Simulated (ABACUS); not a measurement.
Band-structure run, with input and output: AgBr (part 1 of 2)

System: AgBr (Fm-3m, 2 atoms in the cell).
Method: Kohn-Sham DFT of a periodic cell, PBEsol, PseudoDojo NC SR 0.5 PBE standard, no spin polarisation (ABACUS 3.10.1).

The structure derives from an entry of the Crystallography Open Database. It belongs to a series of runs on one base structure; here: bands on the converged density.

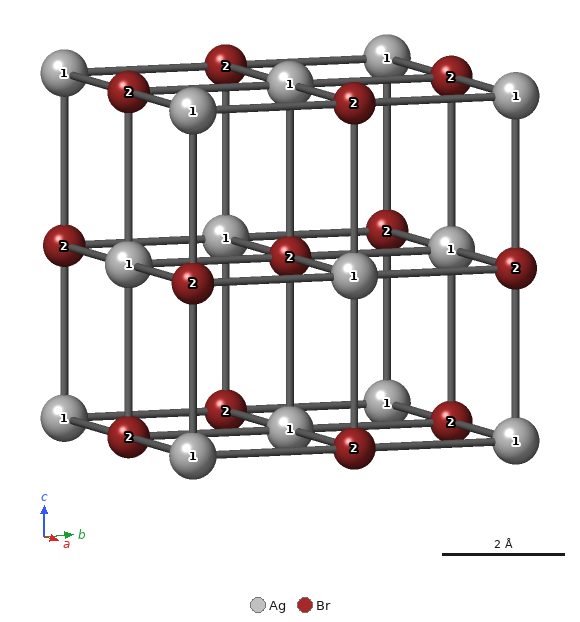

*The input geometry (ball-and-stick view of the cell 4 times as large as that of the calculation, set on its symmetry axes, seen slightly off an axis; atoms are numbered from 1 in the order of the input).*

**Input file**
```
INPUT_PARAMETERS
suffix              AgBr
calculation         nscf
basis_type          pw
pseudo_dir          ./
symmetry            -1
dft_functional      pbesol
ecutwfc             82.0
pseudo_rcut         10
nspin               1
nbands              23
ks_solver           dav
smearing_method     fd
smearing_sigma      0.00367493
scf_thr             1e-08
scf_nmax            100
mixing_type         broyden
mixing_beta         0.7
init_chg            file
pw_diag_thr         1e-07
out_band            1
kpar                4
```

**File STRU**
```
ATOMIC_SPECIES
Ag 107.8682 Ag.upf
Br 79.9040 Br.upf

LATTICE_CONSTANT
7.6704078944

LATTICE_VECTORS
0.0000000000 0.7071067812 0.7071067812
0.7071067812 0.0000000000 0.7071067812
0.7071067812 0.7071067812 0.0000000000

ATOMIC_POSITIONS
Cartesian

Ag
0.0
1
0.0000000000 0.0000000000 0.0000000000 1 1 1

Br
0.0
1
0.7071067812 0.7071067812 0.7071067812 1 1 1
```

**File KPT**
```
K_POINTS
12
Line
0.00000000 0.00000000 0.00000000 10 // G
0.50000000 0.00000000 0.50000000 10 // X
0.50000000 0.25000000 0.75000000 10 // W
0.37500000 0.37500000 0.75000000 10 // K
0.00000000 0.00000000 0.00000000 10 // G
0.50000000 0.50000000 0.50000000 10 // L
0.62500000 0.25000000 0.62500000 10 // U
0.50000000 0.25000000 0.75000000 10 // W
0.50000000 0.50000000 0.50000000 10 // L
0.37500000 0.37500000 0.75000000 1 // K
0.62500000 0.25000000 0.62500000 10 // U
0.50000000 0.00000000 0.50000000 1 // X
```

Run on 4 threads of Intel Xeon @ 2.50GHz (Skylake/Cascade Lake), 16 GiB of memory available, shared host.

Launched with:
```bash
OMP_NUM_THREADS=1 mpirun -np 4 abacus > log
```

**Output**
```
ABACUS v3.10.1

               Atomic-orbital Based Ab-initio Computation at UStc

 ------------------------------------------------------------------------------------

 READING GENERAL INFORMATION
                           global_out_dir = OUT.AgBr/
                           global_in_card = INPUT
                               pseudo_dir = ./
                              orbital_dir =
                                    DSIZE = 4
                                    GSIZE = 1

 READING UNITCELL INFORMATION
                                    ntype = 2
                  lattice constant (Bohr) = 7.67041
              lattice constant (Angstrom) = 4.059

 READING ATOM TYPE 1
                               atom label = Ag
                      L=0, number of zeta = 1
                      L=1, number of zeta = 1
                      L=2, number of zeta = 1
             number of atom for this type = 1

 READING ATOM TYPE 2
                               atom label = Br
                      L=0, number of zeta = 1
                      L=1, number of zeta = 1
                      L=2, number of zeta = 1
             number of atom for this type = 1

                        TOTAL ATOM NUMBER = 2
CARTESIAN COORDINATES ( UNIT =       7.670407894400 Bohr ).
    atom                   x                   y                   z     mag                  vx                  vy                  vz
tauc_Ag1            0.0000000000        0.0000000000        0.0000000000  0.0000        0.0000000000        0.0000000000        0.0000000000
tauc_Br1            0.7071067812        0.7071067812        0.7071067812  0.0000        0.0000000000        0.0000000000        0.0000000000

                          Volume (Bohr^3) = 319.11
                             Volume (A^3) = 47.2872

 Lattice vectors: (Cartesian coordinate: in unit of a_0)
                   +0           +0.707107           +0.707107
            +0.707107                  +0           +0.707107
            +0.707107           +0.707107                  +0
 Reciprocal vectors: (Cartesian coordinate: in unit of 2 pi/a_0)
            -0.707107           +0.707107           +0.707107
            +0.707107           -0.707107           +0.707107
            +0.707107           +0.707107           -0.707107
 The esolver type has been set to : ksdft_pw

                PAO radial cut off (Bohr) = 10

 Read in pseudopotential file is Ag.upf
                     pseudopotential type = NC
          exchange-correlation functional = PBE
                 nonlocal core correction = 1
                        valence electrons = 19
                                     lmax = 2
                           number of zeta = 4
                     number of projectors = 6
                           L of projector = 0
                           L of projector = 0
                           L of projector = 1
                           L of projector = 1
                           L of projector = 2
                           L of projector = 2
 XC functional updated to : pbesol
          exchange-correlation functional = PBESOL
                PAO radial cut off (Bohr) = 10

 Read in pseudopotential file is Br.upf
                     pseudopotential type = NC
          exchange-correlation functional = PBE
                 nonlocal core correction = 1
                        valence electrons = 7
                                     lmax = 2
                           number of zeta = 2
                     number of projectors = 6
                           L of projector = 0
                           L of projector = 0
                           L of projector = 1
                           L of projector = 1
                           L of projector = 2
                           L of projector = 2
 XC functional updated to : pbesol
          exchange-correlation functional = PBESOL
     initial pseudo atomic orbital number = 14

 SETUP THE ELECTRONS NUMBER
            electron number of element Ag = 19
      total electron number of element Ag = 19
            electron number of element Br = 7
      total electron number of element Br = 7
            AUTOSET number of electrons:  = 26
                           occupied bands = 13
                                   NBANDS = 23
                                   NLOCAL = 18

%%%%%%%%%%%%%%%%%%%%%%%%%%%%%%%%%%%%%%%%%%%%%%%%%%%%%%%%%%%%%%%%%%%%%%%%%%%%%%%%%%%%%%%%%%%%%%%%%%%%%%%%%%
 Warning: the number of valence electrons in pseudopotential > 11 for Ag: [Kr] 4d10 5s1
 Pseudopotentials with additional electrons can yield (more) accurate outcomes, but may be less efficient.
 If you're confident that your chosen pseudopotential is appropriate, you can safely ignore this warning.
%%%%%%%%%%%%%%%%%%%%%%%%%%%%%%%%%%%%%%%%%%%%%%%%%%%%%%%%%%%%%%%%%%%%%%%%%%%%%%%%%%%%%%%%%%%%%%%%%%%%%%%%%%

 SETUP THE PLANE WAVE BASIS
 energy cutoff for charge/potential (unit:Ry) = 328
            fft grid for charge/potential = [ 45, 45, 45 ]
                        fft grid division = [ 1, 1, 1 ]
        big fft grid for charge/potential = [ 45, 45, 45 ]
                                     nbxx = 91125
                                     nrxx = 91125

 SETUP PLANE WAVES FOR CHARGE/POTENTIAL
                    number of plane waves = 31951
                         number of sticks = 1333

 PARALLEL PW FOR CHARGE/POTENTIAL
     PROC   COLUMNS(POT)             PW
        1           1333          31951
 --------------- sum -------------------
        1           1333          31951
                            number of |g| = 328
                                  max |g| = 488
                                  min |g| = 0

----------- Double Check Mixing Parameters Begin ------------
mixing_type: broyden
mixing_beta: 0.7
mixing_gg0: 1
mixing_gg0_min: 0.1
mixing_ndim: 8
----------- Double Check Mixing Parameters End ------------

 SETUP K-POINTS
                                    nspin = 1
                                   nkstot = 102
K-POINTS DIRECT COORDINATES
 KPOINTS    DIRECT_X    DIRECT_Y    DIRECT_Z  WEIGHT
       1  0.00000000  0.00000000  0.00000000  1.0000
       2  0.05000000  0.00000000  0.05000000  1.0000
       3  0.10000000  0.00000000  0.10000000  1.0000
       4  0.15000000  0.00000000  0.15000000  1.0000
       5  0.20000000  0.00000000  0.20000000  1.0000
       6  0.25000000  0.00000000  0.25000000  1.0000
       7  0.30000000  0.00000000  0.30000000  1.0000
       8  0.35000000  0.00000000  0.35000000  1.0000
       9  0.40000000  0.00000000  0.40000000  1.0000
      10  0.45000000  0.00000000  0.45000000  1.0000
      11  0.50000000  0.00000000  0.50000000  1.0000
      12  0.50000000  0.02500000  0.52500000  1.0000
      13  0.50000000  0.05000000  0.55000000  1.0000
      14  0.50000000  0.07500000  0.57500000  1.0000
      15  0.50000000  0.10000000  0.60000000  1.0000
      16  0.50000000  0.12500000  0.62500000  1.0000
      17  0.50000000  0.15000000  0.65000000  1.0000
      18  0.50000000  0.17500000  0.67500000  1.0000
      19  0.50000000  0.20000000  0.70000000  1.0000
      20  0.50000000  0.22500000  0.72500000  1.0000
      21  0.50000000  0.25000000  0.75000000  1.0000
      22  0.48750000  0.26250000  0.75000000  1.0000
      23  0.47500000  0.27500000  0.75000000  1.0000
      24  0.46250000  0.28750000  0.75000000  1.0000
      25  0.45000000  0.30000000  0.75000000  1.0000
      26  0.43750000  0.31250000  0.75000000  1.0000
      27  0.42500000  0.32500000  0.75000000  1.0000
      28  0.41250000  0.33750000  0.75000000  1.0000
      29  0.40000000  0.35000000  0.75000000  1.0000
      30  0.38750000  0.36250000  0.75000000  1.0000
[... 72 further k points ...]

           k-point number in this process = 26
       minimum distributed K point number = 25

[... K-POINTS CARTESIAN COORDINATES: 26 rows ...]

[... K-POINTS DIRECT COORDINATES: 26 rows ...]

 SETUP PLANE WAVES FOR WAVE FUNCTIONS
     energy cutoff for wavefunc (unit:Ry) = 82
              fft grid for wave functions = [ 45, 45, 45 ]
                    number of plane waves = 4957
                         number of sticks = 379

 PARALLEL PW FOR WAVE FUNCTIONS
     PROC   COLUMNS(POT)             PW
        1            379           4957
 --------------- sum -------------------
        1            379           4957

 SETUP NONLOCAL PSEUDOPOTENTIALS IN PLANE WAVE BASIS
 Ag non-local projectors:
 projector 1 L=0
 projector 2 L=0
 projector 3 L=1
 projector 4 L=1
 projector 5 L=2
 projector 6 L=2
 Br non-local projectors:
 projector 1 L=0
 projector 2 L=0
 projector 3 L=1
 projector 4 L=1
 projector 5 L=2
 projector 6 L=2
      TOTAL NUMBER OF NONLOCAL PROJECTORS = 36

 Init Non-Local PseudoPotential table :
 Init Non-Local-Pseudopotential done.

                                     npwx = 4026

 Make real space PAO into reciprocal space.
       max mesh points in Pseudopotential = 1001
     dq(describe PAO in reciprocal space) = 0.01
                                    max q = 1091

 number of pseudo atomic orbitals for Ag is 4
WARNING: norm of atomic wavefunction # 4 of atomic type Ag is 0.999773, renormalized

 number of pseudo atomic orbitals for Br is 2
WARNING: norm of atomic wavefunction # 2 of atomic type Br is 0.999998, renormalized

 -------------------------------------------
 NONSELF-CONSISTENT
 -------------------------------------------
                                 init_chg = file
 try to read charge from file
 Read in the charge density: OUT.AgBr//AgBr-CHARGE-DENSITY.restart
```
